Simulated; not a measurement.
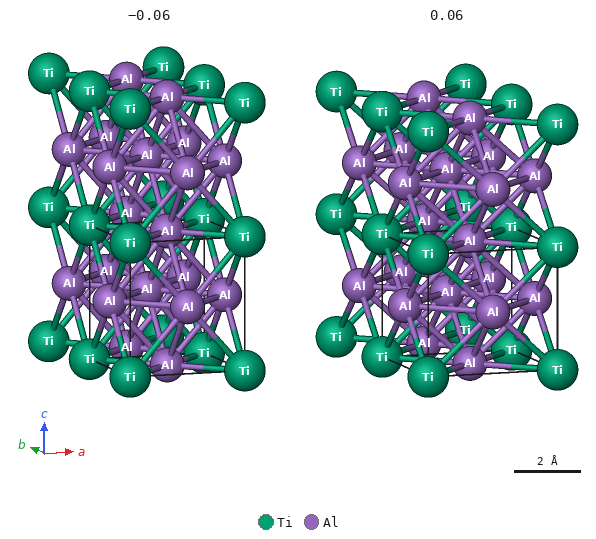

Solid TiAl3 (set up in Pm-3m), under biaxial strain in the a–b plane (c relaxed, atoms fixed by symmetry), with energies (extrapolated to zero smearing) counted from the relaxed crystal, which is the row at zero. The picture shows the first and the last member. A ball-and-stick model of the cell of the calculation, repeated 1 × 2 × 2 with one cell outlined, seen slightly off an axis.

Computed with an electronic-structure code: DFT r2SCAN, scalar-relativistic, plane waves, PAW. Set-up: plane-wave cutoff 500 eV; k-point mesh 14 × 14 × 14; occupations gaussian; smearing width 0.1 eV; no spin polarisation; force threshold 0.008 eV/Å.

| strain | energy (meV/atom) | a (Å) | c (Å) |
| --- | --- | --- | --- |
| −0.06 | 91.90 | 3.718 | 4.145 |
| −0.04 | 38.76 | 3.797 | 4.074 |
| −0.02 | ? | ? | ? |
| 0.0 | 0.00 | 3.956 | 3.956 |
| 0.02 | 8.10 | 4.035 | 3.902 |
| 0.04 | 31.54 | 4.114 | 3.851 |
| 0.06 | 67.50 | 4.193 | 3.795 |

> Estimate the missing row from the others, and compare with the calculation.

A parabola through three neighbouring rows (−0.06, −0.04, 0.0) gives, with Lagrange weights, (−0.3333)(91.90) + (1.0000)(38.76) + (0.3333)(0.00) = 8.13 meV/atom. The calculation gives 9.19 meV/atom (a = 3.877 Å, c = 4.013 Å). The estimate is 1.06 meV/atom too low. From the first member to the last: Al–Al 2.629 → 2.965 Å, Al–Ti 2.629 → 2.965 Å, Al–Ti 2.784 → 2.828 Å.

The whole series:

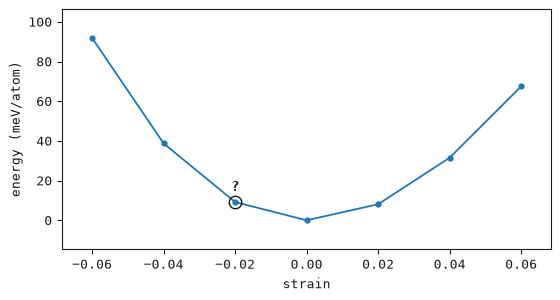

Wall time of the runs with 4 atoms in the input, where recorded: r2SCAN single point, 4.8 s; r2SCAN cell relaxation (6 runs), 34 to 41 s each. They ran on one thread of AMD EPYC 9R45 (Zen 5). Launch command: `dft run input.yaml --threads 1 --pin off --max-ram 2560MiB --backend cpu --events-out ev --progress --plain --runs-dir out`. The times give a sense of scale, and aren't a controlled comparison. The hosts were shared, so the times are rough. The program was a development build.
